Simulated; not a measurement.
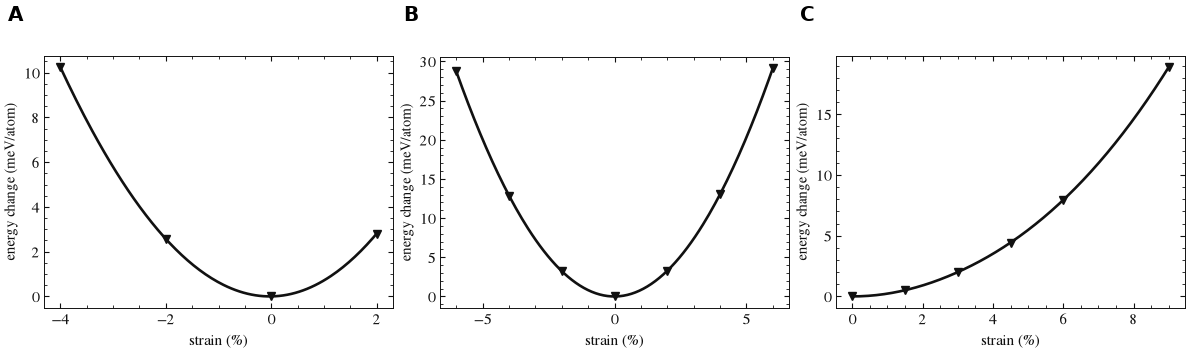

Each panel shows the energy change against strain for one of these solids: InPt₃, Pm-3m (No. 221), 16.2 Å³/atom, strain kind uniaxial c; PIr₂, Fm-3m (No. 225), 14.2 Å³/atom, strain kind shear ca; ZnO, P6_3mc (No. 186), 11.8 Å³/atom, strain kind clamped c.

Computed with an electronic-structure code: energy, stress and cell of a relaxed crystal along a series of strains, atoms and what the cell freedom names relaxed within the symmetry; stress is positive in compression; plane waves with PAW datasets, Γ-centred k mesh; energies extrapolated to zero smearing. Level: r2SCAN, no spin polarisation.

**Match the panels to the solids.**

A is InPt₃ (energy change from 0.00 meV/atom to 10.25 meV/atom); B is ZnO (energy change from 0.00 meV/atom to 29.10 meV/atom); C is PIr₂ (energy change from 0.00 meV/atom to 18.88 meV/atom).

For PIr₂, limits of the calculation: given cell holds a small stress on this mesh.

Run times: 17 timed runs behind this (inputs of 4 to 6 atoms) took 17 s to 6.1 min of wall time each (median 95 s), on one thread of various Intel Xeon processors. The hosts were shared with other jobs. The program was a development build.
